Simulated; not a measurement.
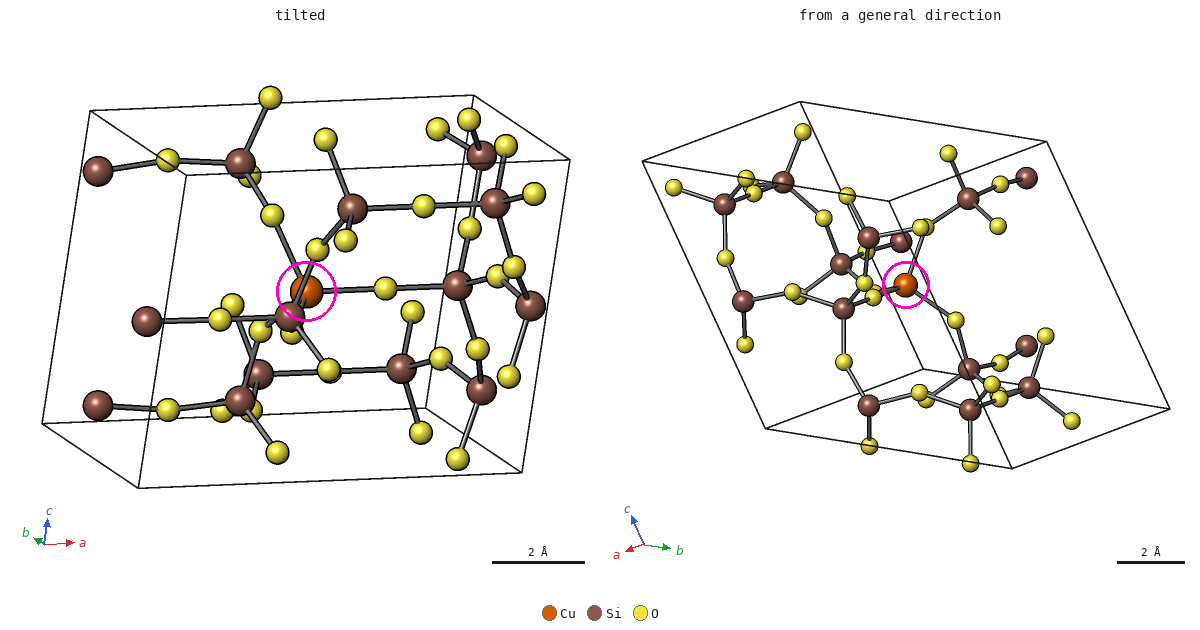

Drawn in the ball-and-stick manner and seen slightly off an axis and from a general direction. The supercell is outlined; an atom on or near a face, edge or corner is repeated at each equivalent position. The host is SiO$_{2}$, in a cell of 36 sites, and the cell is neutral. A ring marks the defect's site.

Question: Spot the defect.

Answer: Copper on a silicon site (a substitutional impurity). It is bonded to four O in a tetrahedral arrangement at about 1.8 Å.

The calculation used DFT PBE, scalar-relativistic, plane waves, PAW, with wavefunction cutoff 420 eV, a 2×2×2 grid in reciprocal space, Gaussian smearing of 0.01 eV, collinear spins.

Question: Does the calculation give a net moment?

Answer: Yes, 3.0 μB in the cell.

The atoms were relaxed in the host's cell with the program, DFT PBE, scalar-relativistic, plane waves, PAW.

Cost: the PBE relaxation behind this (36 atoms in its input) took 42 s on 4 threads of Arm Neoverse V1, with a peak memory of 1.9 GiB. The machine was shared with other jobs. The program was a development build.
